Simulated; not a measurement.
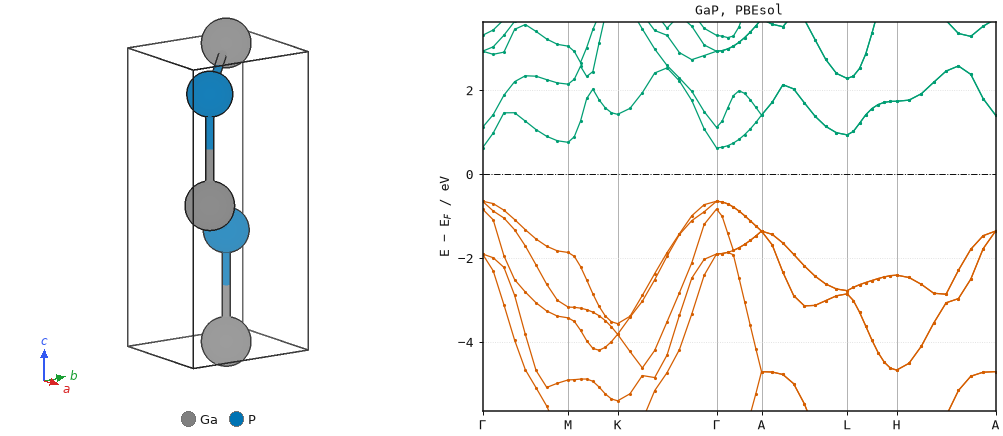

Band structure, beside the structure. Energies are counted from the Fermi level. The path runs straight from each named point to the next.

The input:

```yaml
crystal:
  lattice:
    - [3.8417188846, 0.0, 0.0]
    - [-1.9208594423, 3.3270261483, 0.0]
    - [0.0, 0.0, 6.33293273]
  atoms:
    - { symbol: Ga, position: [0.3333333333, 0.6666666667, 5.449e-05] }
    - { symbol: Ga, position: [0.6666666667, 0.3333333333, 0.50005449] }
    - { symbol: P, position: [0.3333333333, 0.6666666667, 0.37394551] }
    - { symbol: P, position: [0.6666666667, 0.3333333333, 0.87394551] }
kpoints:
  mp_grid: { grid: [6, 6, 3] }
  band_path:
    path:
      - [0.0, 0.0, 0.0]
      - [0.5, 0.0, 0.0]
      - [0.3333333333, 0.3333333333, 0.0]
      - [0.0, 0.0, 0.0]
      - [0.0, 0.0, 0.5]
      - [0.5, 0.0, 0.5]
      - [0.3333333333, 0.3333333333, 0.5]
      - [0.0, 0.0, 0.5]
    npoints: 8
scf:
  occupations: { method: fermi_dirac, width: 0.05 }
hamiltonian:
  xc: pbesol
  pseudopotentials: { kind: all_electron, lapw: { basis_error: 0.002 } }
output:
  forces: true
  stress: true
  eigenvalues: true
```

System: wurtzite GaP, space group P6_3mc (No. 186), 4 atoms in the cell.

Level of theory: PBEsol, all-electron LAPW, no spin polarisation, no spin-orbit coupling, 6×6×3 k mesh.

> What does the band structure say about the gap?

A semiconductor. The gap along this path is 1.27 eV and direct: both edges lie at Γ.

LDA, GGA and most meta-GGA functionals understate gaps. The usual form of GaP is zincblende.

Time and hardware: the PBEsol band structure behind this (4 atoms in its input) took 22 s of wall time on 2 threads of AMD EPYC 7R43 (Zen 3), with a peak memory of 0.34 GiB. Launch command: `dft run input.yaml --threads 2 --pin off --max-ram 8192MiB --backend cpu --events-out ev --progress --plain --runs-dir out`. The host was shared with other jobs. The program was a development build.
